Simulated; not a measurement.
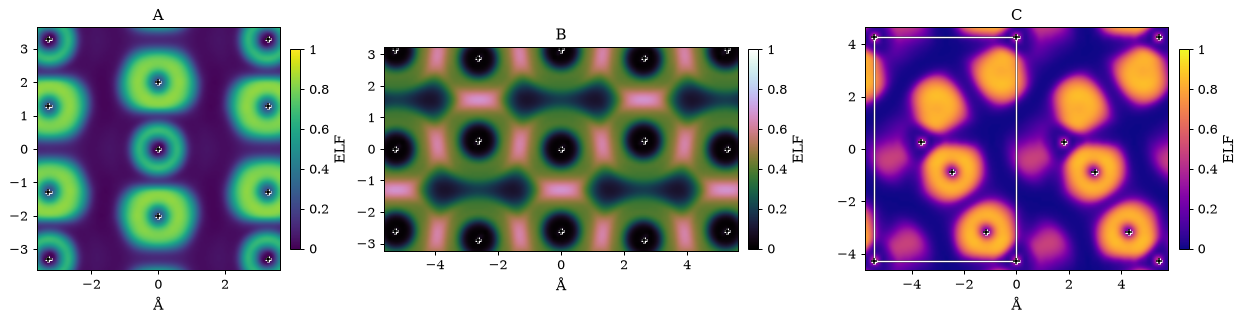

The electron localisation function of 3 systems, each on a plane through atoms (crosses mark nuclei in the plane).

These are results of Kohn-Sham DFT of a periodic cell, PBEsol, built-in PAW, not measurements.

System 1: TiO2, the (100) plane of the conventional cell. Space group Imma; a cell that goes back to a database of computed crystals (as listed there, or changed since), not necessarily the ambient phase; computed pressure about −8 GPa in this cell.

```yaml
crystal:
  lattice:
    - [5.94632, 0.00000, 0.00000]
    - [0.00000, 6.57474, 0.00000]
    - [0.00000, 0.00000, 6.57480]
  atoms:
    - { symbol: Ti, position: [0.25000, 0.75000, 0.25000] }
    - { symbol: Ti, position: [0.75000, 0.25000, 0.75000] }
    - { symbol: Ti, position: [0.25000, 0.25000, 0.75000] }
    - { symbol: Ti, position: [0.75000, 0.75000, 0.25000] }
    - { symbol: Ti, position: [0.00000, 0.25000, 0.24525] }
    - { symbol: Ti, position: [0.50000, 0.75000, 0.74524] }
    - { symbol: Ti, position: [0.50000, 0.25000, 0.25476] }
    - { symbol: Ti, position: [0.00000, 0.75000, 0.75476] }
    - { symbol: O, position: [0.25015, 0.25000, 0.44508] }
    - { symbol: O, position: [0.75015, 0.75000, 0.94508] }
    - { symbol: O, position: [0.74985, 0.25000, 0.44508] }
    - { symbol: O, position: [0.24985, 0.75000, 0.94508] }
    - { symbol: O, position: [0.00000, 0.05490, 0.74962] }
    - { symbol: O, position: [0.50000, 0.55490, 0.24962] }
    - { symbol: O, position: [0.00000, 0.44510, 0.74962] }
    - { symbol: O, position: [0.50000, 0.94510, 0.24962] }
    - { symbol: O, position: [0.00000, 0.55490, 0.25038] }
    - { symbol: O, position: [0.50000, 0.05490, 0.75038] }
    - { symbol: O, position: [0.75015, 0.25000, 0.05492] }
    - { symbol: O, position: [0.25015, 0.75000, 0.55492] }
    - { symbol: O, position: [0.00000, 0.94510, 0.25038] }
    - { symbol: O, position: [0.50000, 0.44510, 0.75038] }
    - { symbol: O, position: [0.24985, 0.25000, 0.05492] }
    - { symbol: O, position: [0.74985, 0.75000, 0.55492] }
```

System 2: SiO2, the (110) plane of the conventional cell. Space group P3₁21; a cell that goes back to a database of computed crystals (as listed there, or changed since), not necessarily the ambient phase.

```xyz
9
Lattice="4.9482 0.0000 0.0000 -2.4741 4.2853 0.0000 0.0000 0.0000 5.4415" Properties=species:S:1:pos:R:3 pbc="T T T"
Si    2.3276    0.0000    1.8138
Si   -1.1638    2.0158    3.6277
Si    1.3103    2.2695    0.0000
O     2.7740    2.5174    4.7944
O     3.2673    0.6242    2.9806
O     1.3811    1.1436    1.1668
O    -1.0931    3.1417    2.4608
O     0.7932    3.6611    0.6470
O     0.2999    1.7679    4.2747
```

System 3: Ge, the (001) plane of the conventional cell. Space group Fmmm; a cell that goes back to a database of computed crystals (as listed there, or changed since), not necessarily the ambient phase; computed pressure about −4 GPa in this cell.

```xyz
16
Lattice="5.2610 0.0000 0.0000 0.0000 5.7715 0.0000 0.0000 0.0000 10.2313" Properties=species:S:1:pos:R:3 pbc="T T T"
Ge    2.6305    1.3072    0.0000
Ge    0.0000    4.1929    0.0000
Ge    0.0000    1.3072    5.1157
Ge    2.6305    4.1929    5.1157
Ge    0.0000    1.5786    0.0000
Ge    2.6305    4.4643    0.0000
Ge    2.6305    1.5786    5.1157
Ge    0.0000    4.4643    5.1157
Ge    0.0000    0.0000    2.2318
Ge    2.6305    2.8857    2.2318
Ge    2.6305    0.0000    7.3474
Ge    0.0000    2.8857    7.3474
Ge    2.6305    0.0000    2.8839
Ge    0.0000    2.8857    2.8839
Ge    0.0000    0.0000    7.9996
Ge    2.6305    2.8857    7.9996
```

**Match each panel to its system.**

Panel A is system 1, TiO2: the plane holds Ti and O. Ti–O (2.00 Å): the ELF peaks at about 0.85 in the valence shell of O, 0.6 Å from its nucleus, and is about 0.20 at the midpoint; no localised pair shows between them. Panel B is system 3, Ge: the plane holds Ge. Ge–Ge (2.61 Å): the ELF peaks at about 0.70 between the atoms. Panel C is system 2, SiO2: the plane holds Si and O. Si–O (1.62 Å): the ELF peaks at about 0.85 between the atoms: a short, strongly polar bond.

Wall-clock times: PBEsol band structure (2 runs, 4 to 12 atoms), 12 to 17 s each on 2 to 4 threads; PBEsol cell relaxation (9 atoms), 18 s on 4 threads. They ran on Arm Neoverse V1 or Arm Neoverse V2. Launch command of the longest: `dft run input.yaml --threads 4 --pin off --max-ram 11264MiB --backend cpu --events-out ev --progress --plain --runs-dir out`. Each time covers all that its run computed. The hosts were shared, and the program was a development build.
